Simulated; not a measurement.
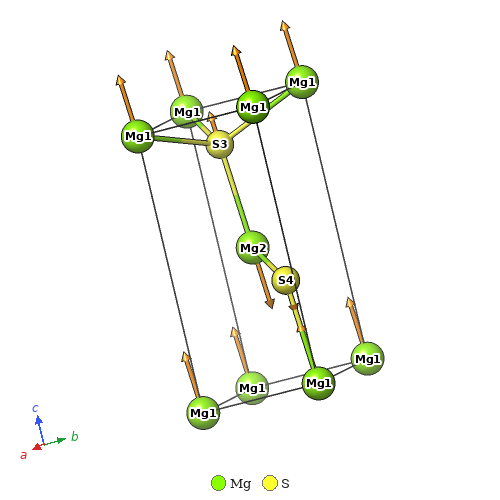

The system is MgS (F-43m, No. 216; 4 atoms in the cell); the picture shows the reference structure; orange arrows give the pattern of the mode. The energy is mapped over a normal mode and a strain (zone-centre modes of the 4-atom cell of this scan, which folds in the wave vector (0, 0, 1/2) of the primitive cell). The first coordinate is: amplitude of mode 12 (330 cm⁻¹), largest displacement in the unstrained cell; the second: equal normal strain along x, y and z. Nothing is relaxed (the pattern is fixed in fractional coordinates). The scan uses a 5 × 5 grid; 15 points were computed and 10 follow by symmetry. Points are written as (first, second). Energies are in meV per cell, from the lowest grid point. Level of theory: DFT PBE, scalar-relativistic, plane waves, PAW. Settings: cutoff 520 eV, k-mesh 9×9×8 in the order of the run's cell vectors, gaussian smearing 0.05 eV, no spin polarisation.

Its coordinates:

```
CELL_PARAMETERS angstrom
0.00000 -2.84859 -2.84859
-2.84859 0.00000 -2.84859
2.84859 2.84859 -5.69718
ATOMIC_POSITIONS crystal
Mg 0.00000 0.00000 0.00000
Mg 0.50000 0.50000 0.50000
S 0.37500 0.37500 0.87500
S 0.87500 0.87500 0.37500
```

Range: amplitude of mode 12 (330 cm⁻¹), largest displacement in the unstrained cell from −0.070 to 0.070 Å; equal normal strain along x, y and z from −2.50 to 2.50 %.

What will the energy surface look like?

Answer. The lowest grid point is at (0.000 Å, 0.00 %). No other kind of well shows on this grid. The highest grid point, (−0.070 Å, −2.50 %), lies 168 meV above the lowest. The gap on the k-mesh is 3.4 eV at the lowest point and runs from 2.8 to 3.8 eV over the map.

| second ↓, first → | −0.070 | −0.035 | 0.000 | 0.035 | 0.070 |
| --- | --- | --- | --- | --- | --- |
| 2.50 | 133 | 95 | 83 | 95 | 133 |
| 1.25 | 76 | 35 | 21 | 35 | 76 |
| 0.00 | 60 | 15 | 0 | 15 | 60 |
| −1.25 | 89 | 40 | 23 | 40 | 89 |
| −2.50 | 168 | 115 | 97 | 115 | 168 |

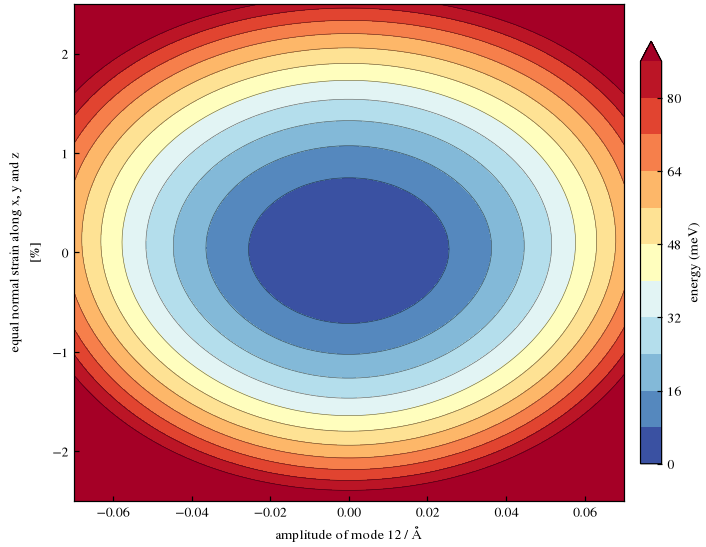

In the figure: filled contours, one colour for all values above the top of the scale. Between grid points the surface is interpolated.

Each point was launched as `dft run input.yaml --threads 1 --pin off --max-ram 2048MiB --backend cpu --events-out ev --progress --plain --runs-dir out`. The whole map (15 points run) took 17 min on 1 thread of Arm Neoverse N1, on a shared host.
